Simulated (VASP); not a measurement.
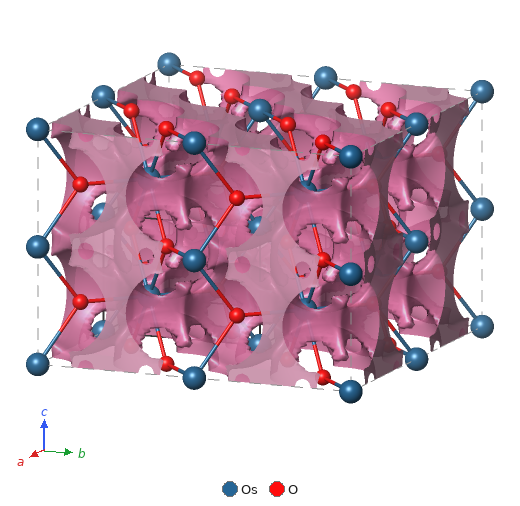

The pink surface encloses the points that the centre of a probe sphere of radius 0.15 Å can occupy in OsO$_{2}$ (P4_2/mnm), computed on a grid of about 0.13 Å (2×2×2 cells shown, view slightly off an axis; pale faces close the region where the box cuts it).

The atoms' radii are Shannon crystal radii (six-coordinate where tabulated): Os 0.77 Å, O 1.26 Å.

The cell is taken from an entry of the Crystallography Open Database, as set up for an electronic-structure calculation.

```cif
data_structure
_symmetry_space_group_name_H-M 'P 1'
_symmetry_Int_Tables_number 1
_cell_length_a 4.5003
_cell_length_b 4.5003
_cell_length_c 3.1839
_cell_angle_alpha 90.000
_cell_angle_beta 90.000
_cell_angle_gamma 90.000
_cell_volume 64.48
loop_
_atom_site_label
_atom_site_type_symbol
_atom_site_fract_x
_atom_site_fract_y
_atom_site_fract_z
_atom_site_occupancy
Os1 Os 0.50000 0.50000 0.50000 1
Os2 Os 0.00000 0.00000 0.00000 1
O1 O 0.80810 0.19190 0.50000 1
O2 O 0.69190 0.69190 0.00000 1
O3 O 0.19190 0.80810 0.50000 1
O4 O 0.30810 0.30810 0.00000 1
```

### Do these regions connect?

Where they connect, they form a three-dimensional network.

### What share of the cell can the probe's centre reach?

About 22 % of the volume (14 Å³ of 64.5 Å³).

### Give the largest included and the largest free sphere.

The largest sphere that fits anywhere has a diameter of 1.11 Å; the largest that can travel through the crystal, about 0.9 Å.

### How does the connectivity change as the probe shrinks?

Below a radius of about 0.47 Å the space forms one-dimensional channels along [001]. Below a radius of about 0.44 Å the space forms a three-dimensional network. These are grid estimates, good to about 0.05 Å.

Cost: the PBE single point behind this (6 atoms in its input) needed 49 s (wall time) on one MPI rank of Intel Xeon Platinum 8488C (Sapphire Rapids). Command: `mpirun -np 1 vasp_std > vasp.out`. The host was shared with other jobs.
